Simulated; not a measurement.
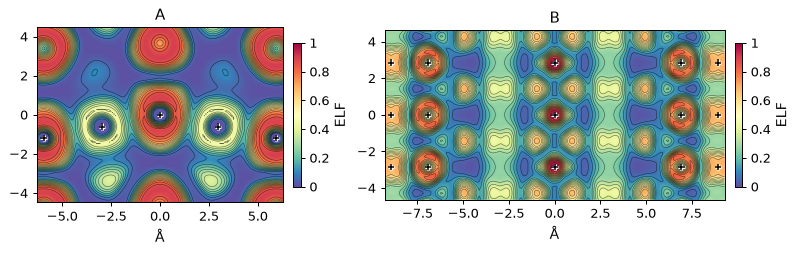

The ELF of 2 systems, each on a plane through atoms (crosses mark nuclei in the plane).

Method: DFT PBE, scalar-relativistic, plane waves, PAW.

System 1: CsPbBr3, the (100) plane of the conventional cell. Space group Pnma.

```
CELL_PARAMETERS angstrom
8.53170 0.00000 0.00000
0.00000 11.89910 0.00000
0.00000 0.00000 8.26112
ATOMIC_POSITIONS crystal
Cs 0.55758 0.25000 0.01651
Cs 0.94242 0.75000 0.51651
Cs 0.05758 0.25000 0.48349
Cs 0.44242 0.75000 0.98349
Pb 0.00000 0.50000 0.00000
Pb 0.50000 0.50000 0.50000
Pb 0.50000 0.00000 0.50000
Pb 0.00000 0.00000 0.00000
Br 0.29309 0.46225 0.20439
Br 0.20691 0.53775 0.70439
Br 0.79309 0.03775 0.29561
Br 0.70691 0.96225 0.79561
Br 0.70691 0.53775 0.79561
Br 0.79309 0.46225 0.29561
Br 0.20691 0.96225 0.70439
Br 0.29309 0.03775 0.20439
Br 0.01368 0.75000 0.07287
Br 0.48632 0.25000 0.57287
Br 0.51368 0.75000 0.42713
Br 0.98632 0.25000 0.92713
```

System 2: CoPtO2, the (11̄0) plane of the conventional cell. Space group R-3m; a cell that goes back to a database of computed crystals (as listed there, or changed since), not necessarily the ambient phase; computed without spin polarisation.

```
Co Pt O
1.0
     2.85479    0.00000    0.00000
    -1.42739    2.47232    0.00000
     0.00000    0.00000   17.88325
Co Pt O
3 3 6
Direct
  0.33333 0.66667 0.16667
  0.00000 0.00000 0.50000
  0.66667 0.33333 0.83333
  0.00000 0.00000 0.00000
  0.66667 0.33333 0.33333
  0.33333 0.66667 0.66667
  0.66667 0.33333 0.22099
  0.33333 0.66667 0.55432
  0.00000 0.00000 0.88765
  0.00000 0.00000 0.11235
  0.66667 0.33333 0.44568
  0.33333 0.66667 0.77901
```

> Which map belongs to which system?

Panel A is system 1, CsPbBr3: the plane holds Pb and Br. Pb–Br (3.04 Å): the ELF is about 0.25 at the midpoint. Panel B is system 2, CoPtO2: the plane holds Co, Pt and O. Pt–O (2.01 Å): the ELF peaks at about 0.85 in the valence shell of O, 0.6 Å from its nucleus, and is about 0.20 at the midpoint.

Time and hardware: of two timed runs behind this (PBE cell relaxation; inputs of 4 to 20 atoms), the shorter needed 2.7 min of wall time and the longer 9.9 min, on 1 to 8 threads of Arm Neoverse N1 or Arm Neoverse V2. Launch command of the longer: `dft run input.yaml --threads 1 --pin off --max-ram 2560MiB --backend cpu --events-out ev --progress --plain --runs-dir out`. The hosts were shared with other jobs. The program was a development build.
